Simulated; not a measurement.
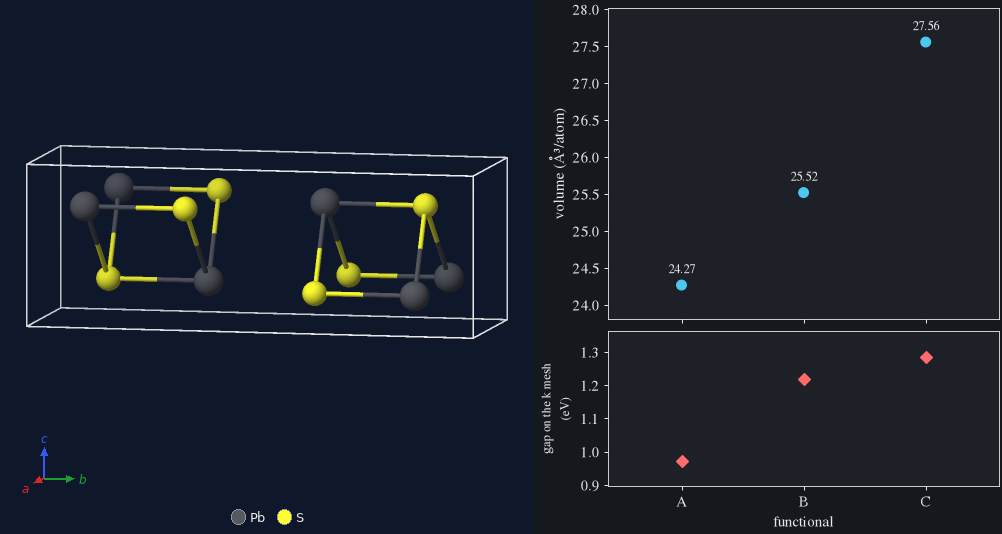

The plot gives the computed volume by functional, with the gap on the k mesh below, for PbS, space group Cmcm (No. 63). The labels are replaced by letters. In alphabetical order the cases are: LDA; PBE; PBE+D3(BJ). The conventional cell is drawn beside the plot.

Structure:
```cif
data_structure
_symmetry_space_group_name_H-M 'P 1'
_symmetry_Int_Tables_number 1
_cell_length_a 6.3421
_cell_length_b 6.3421
_cell_length_c 4.2793
_cell_angle_alpha 90.000
_cell_angle_beta 90.000
_cell_angle_gamma 141.710
_cell_volume 106.65
loop_
_atom_site_label
_atom_site_type_symbol
_atom_site_fract_x
_atom_site_fract_y
_atom_site_fract_z
_atom_site_occupancy
Pb1 Pb 0.86944 0.13056 0.75000 1
Pb2 Pb 0.13056 0.86944 0.25000 1
S1 S 0.64520 0.35480 0.75000 1
S2 S 0.35480 0.64520 0.25000 1
```

How it was computed, with an electronic-structure code: volume and cell lengths of one structure relaxed by several density functionals; plane waves with PAW datasets, Γ-centred k mesh. All runs: no spin polarisation.

- occupations: Gaussian
- smearing width: 0.02 eV

The space group named is that of the starting cell.

**Which letter stands for which functional?**

A: LDA (24.3 Å³/atom); B: PBE+D3(BJ) (25.5 Å³/atom); C: PBE (27.6 Å³/atom).

Wall times with 4 atoms in the input, where recorded: LDA cell relaxation, 76 s; PBE cell relaxation, 77 s; PBE+D3(BJ) cell relaxation, 90 s. They ran on one thread of Arm Neoverse V2. Each time covers all that its run computed. The hosts were shared, so the times are rough. The program was a development build.
